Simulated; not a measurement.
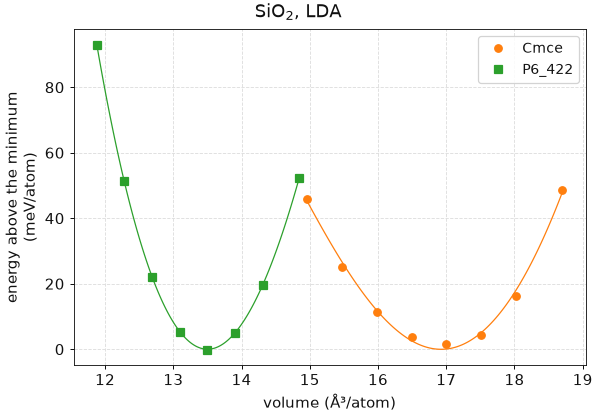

How it was computed, with an electronic-structure code: third-order Birch-Murnaghan fit to density functional energies at scaled volumes of the given relaxed cell, shape and atoms relaxed at each volume; energies count from the fitted minimum; plane waves with PAW datasets, Γ-centred k mesh. Level: LDA, no spin polarisation.

```tsv
setting	value
wave cutoff	420 eV
occupations	Gaussian
smearing width	0.02 eV
```

**Figure.** Energy above the minimum against volume, with one curve for each structure, for SiO₂. Each energy curve has its own zero, so the curves don't rank the structures.

Settings that differ: Cmce: k mesh 4×4×4; P6_422: k mesh 6×6×4.

The fitted equilibrium volumes, smallest first, are P6_422 13.50, Cmce 16.92 Å³/atom. The fitted bulk moduli, smallest first, are Cmce 78, P6_422 137 GPa.

Limits of the calculation: poor fit (Cmce); pressure derivative unusual.

Cost: 16 of the runs behind this (inputs of 9 to 24 atoms) took 29 s to 5.1 min of wall time each (median 2.3 min), on 2 to 4 threads of AMD EPYC (Zen 3) or Intel Xeon at 2.5 GHz (Skylake/Cascade Lake). The hosts were shared with other jobs. The program was a development build.
